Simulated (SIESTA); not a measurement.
## TiAu: 7 runs along one coordinate

System: TiAu (Pm-3m, 2 atoms in the cell).
Method: Kohn-Sham DFT of a periodic cell, PBEsol, PseudoDojo 0.4 standard, converted to PSML, no spin polarisation (SIESTA 5.4.2).

The 7 runs differ only in the geometry, by an even scaling of the cell at fixed fractional positions. The structure derives from an entry of the Crystallography Open Database.

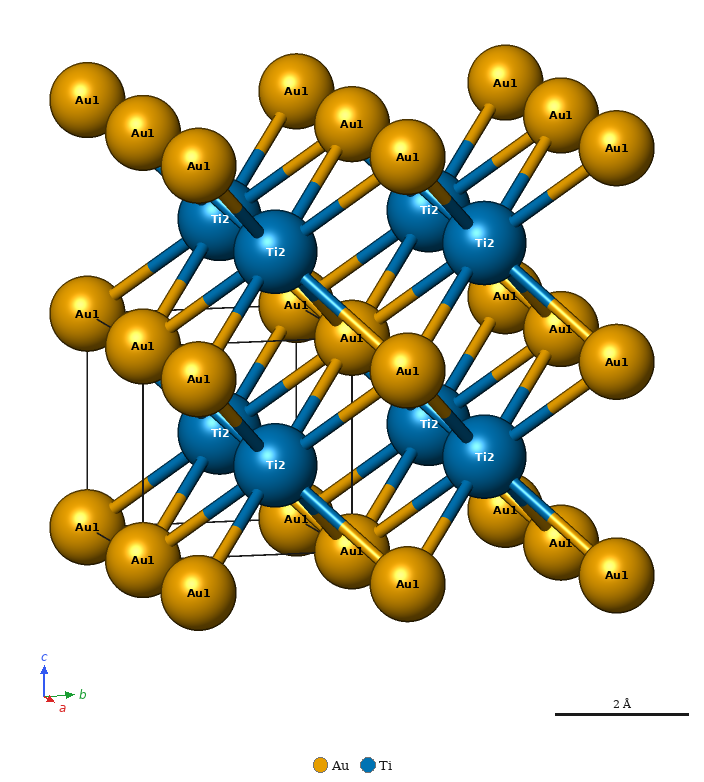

Figure 1. The structure of run 4 (ball-and-stick view of the cell of the calculation, repeated 2 × 2 × 2, seen slightly off an axis; atoms are numbered from 1 in the order of the input). An atom can appear more than once, as a periodic image.

### Input of run 4
```
SystemName                      TiAu
SystemLabel                     TiAu
NumberOfSpecies                 2
NumberOfAtoms                   2
%block ChemicalSpeciesLabel
  1  79 Au
  2  22 Ti
%endblock ChemicalSpeciesLabel

LatticeConstant                 1.0 Ang
%block LatticeVectors
     3.2540000000     0.0000000000     0.0000000000
     0.0000000000     3.2540000000     0.0000000000
     0.0000000000     0.0000000000     3.2540000000
%endblock LatticeVectors
AtomicCoordinatesFormat         Fractional
%block AtomicCoordinatesAndAtomicSpecies
     0.0000000000     0.0000000000     0.0000000000  1  Au
     0.5000000000     0.5000000000     0.5000000000  2  Ti
%endblock AtomicCoordinatesAndAtomicSpecies

%block kgrid.MonkhorstPack
    8   0   0  0.0
    0   8   0  0.0
    0   0   8  0.0
%endblock kgrid.MonkhorstPack
XC.Functional                   GGA
XC.Authors                      PBEsol
PAO.BasisSize                   DZP
PAO.EnergyShift                 0.003 Ry
Mesh.Cutoff                     800 Ry
OccupationFunction              FD
ElectronicTemperature           0.05 eV
MaxSCFIterations                120
SCF.MustConverge                false
SCF.Mixer.Method                Pulay
SCF.Mixer.Weight                0.25
SCF.Mixer.History               8
SCF.DM.Tolerance                5.0e-05
SCF.H.Tolerance                 1.0e-03 eV
WriteForces                     true
Charge.Mulliken                 end
%block PAO.Basis
  Au 5
  n=5 0 2
    2.662 0.000
  n=6 0 2
    6.968 0.000
  n=5 1 2
    3.170 0.000
  n=6 1 1
    6.968
  n=5 2 2
    5.436 0.000
  Ti 5
  n=3 0 2
    3.151 0.000
  n=4 0 2
    8.703 0.000
  n=3 1 2
    3.568 0.000
  n=4 1 1
    8.703
  n=3 2 2
    6.267 0.000
%endblock PAO.Basis
```

Command:
```bash
siesta TiAu.fdf > TiAu.out 2>&1
```

Run 6 differs from it as follows:
```diff
-     3.2540000000     0.0000000000     0.0000000000
-     0.0000000000     3.2540000000     0.0000000000
-     0.0000000000     0.0000000000     3.2540000000
+     3.2968207000     0.0000000000     0.0000000000
+     0.0000000000     3.2968207000     0.0000000000
+     0.0000000000     0.0000000000     3.2968207000
```

### Results, with one run withheld

```tsv
run	volume per atom (Å³)	free energy per atom, from the lowest run given (meV)	pressure (GPa)
1	16.194	7.30	5.27
2	16.538	0.00	1.66
3	16.883	0.01	−1.63
4	17.228	6.82	−4.60
5	17.572	19.71	−7.27
6	17.917	?	?
7	18.261	60.51	−11.62
```

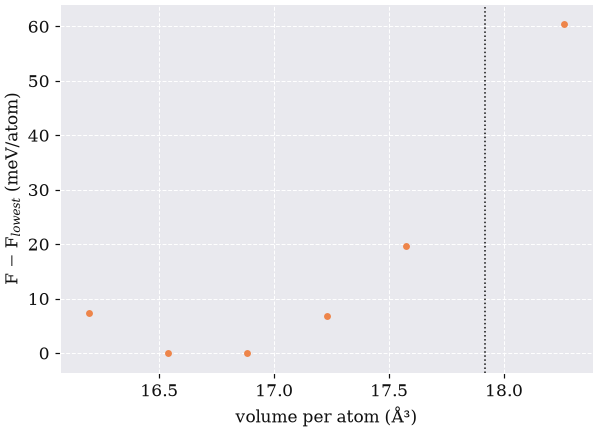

Figure 2. Free energy per atom of the runs given; the dotted line marks run 6.

Fit the runs given and predict run 6.

A cubic polynomial in V^(−2/3) (the Birch–Murnaghan form), fitted to the 6 runs given, misses them by at most 0.07 meV per atom. With x = V^(−2/3) − 0.15072 Å⁻², it reads F = 3.3937 − 3695.5 x + 7.905e+05 x² + 1.7625e+06 x³ (meV per atom). At run 6 it gives 37.76 meV per atom, and the run itself gives 37.80. The slope of the fit gives a pressure −dF/dV of −9.55 GPa there, and the run prints −9.50 GPa. The two needn't agree exactly: the fit is approximate, and the printed stress carries an error of its own. The fit has its minimum at 16.703 Å³ per atom, where V d²F/dV² gives 160 GPa: the bulk modulus at this level, since symmetry fixes the shape and the positions.

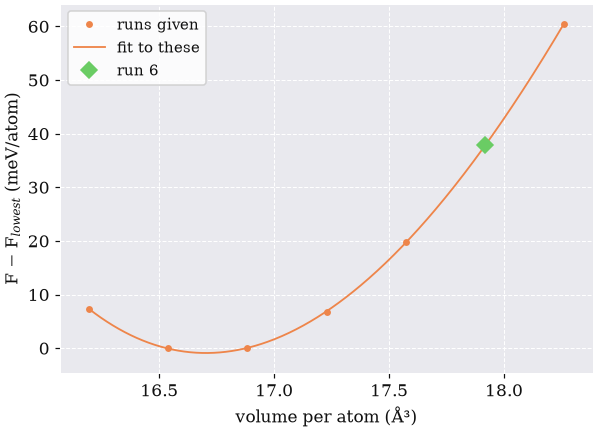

Figure 3. The fit and the withheld run.

### Some lines of the output (run 6)
```
[...]
outcell: Cell volume (Ang**3)        :     35.8332
stepf: Fermi-Dirac step function
siesta: Etot    =     -5608.743954
siesta: FreeEng =     -5608.787783
        iscf     Eharris(eV)        E_KS(eV)     FreeEng(eV)     dDmax    Ef(eV) dHmax(eV)
siesta: E_KS(eV) =            -5625.1210
siesta: E_KS - E_eggbox =     -5625.1210
siesta: Etot    =     -5625.120994
siesta: FreeEng =     -5625.155712
siesta:         Fermi =      -4.403988
siesta: Cell volume =         35.833232 Ang**3
    Orbital volume contribution        =           2.310242 eV
```

Notes: Points of doubt noted for this run: mulliken charges of long orbitals. Spin–orbit coupling is left out, which matters for Au. With a small basis of atomic orbitals these values can differ much from converged plane-wave results.

Timing: 7 timed runs behind this (PBEsol single point; inputs of 2 atoms) needed 53 to 65 s of wall time each (median 59 s), on one thread of Arm Neoverse V2. Launch command of the longest: `siesta < TiAu.fdf > TiAu.out 2>&1`. The hosts were shared, so the times are rough.
